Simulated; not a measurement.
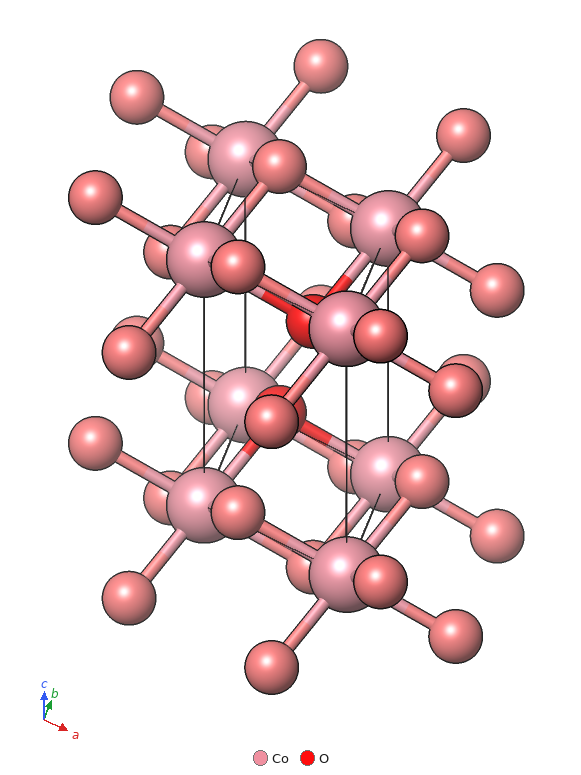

Structure drawing (ball-and-stick), viewed from a general direction. The edges of the conventional unit cell are marked. The bonded neighbours beyond the faces are included, in fainter colours. Cell: a = 2.749 Å, b = 2.749 Å, c = 4.133 Å, α = 90.00°, β = 90.00°, γ = 120.00°.

In words:

Its composition is CoO$_{2}$. Space group P-3m1 (No. 164), lattice primitive hexagonal. The prototype is cadmium iodide (CdI₂, 1T) type. Content of the cell: 1 Co, 2 O (Z = 1). About every Co there are six O in a distorted octahedral arrangement at about 1.8 Å. Around each O lie three Co in a trigonal pyramidal arrangement at about 1.8 Å. Not all metal-metal contacts are counted. The bonds build CoO2 layers parallel to (001).

The structure was taken from a structure as deposited in the Crystallography Open Database. Earlier steps of the study may have refined or changed the cell and positions. An electronic-structure calculation with the program was run on it.

At this level of theory the cell isn't at rest (compressed, at 37 GPa and force components up to 2.8 eV/Å), so its distances can differ from those at equilibrium, the more so the softer the solid.

The PBE single point behind this (3 atoms in its input) took 8.2 s of wall time on one thread (processor not recorded). Launch command: `dft run input.yaml --threads 1 --pin off --max-ram 1331MiB --backend cpu --events-out ev --progress --plain --runs-dir out`. The program was a development build.
